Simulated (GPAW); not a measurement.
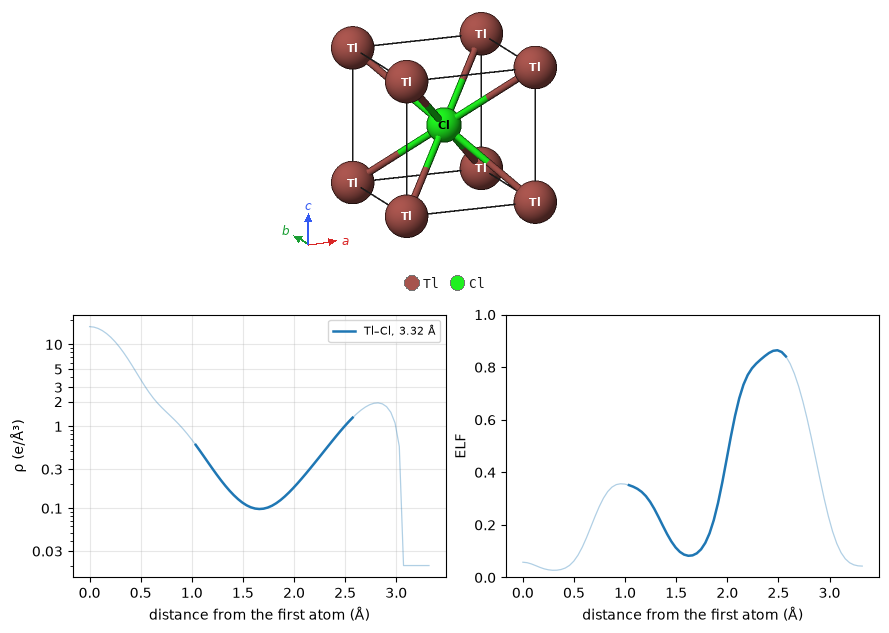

Figure 1: TlCl. Valence electron density and ELF along straight lines between neighbouring atoms. Thin, pale parts lie inside the atomic spheres. The structure is drawn too.

Space group Pm-3m.

Level of theory: GPAW Kohn-Sham DFT of a periodic cell, PBE, GPAW PAW data sets (gpaw-data 1.2.1) (GPAW).

The density is the valence pseudo-density of a PAW calculation; it isn't the true density close to the nuclei.

Q: What can be read from the curves?

A: Tl–Cl (3.32 Å): ρ is about 0.1 e/Å³ halfway; the ELF is about 0.10 at the midpoint: no localised pair shows between them.

Cost: the PBE band structure behind this (2 atoms in its input) took 72 s (wall time) on one thread of Intel Xeon at 2.7 GHz. The host was shared, so the time is rough.
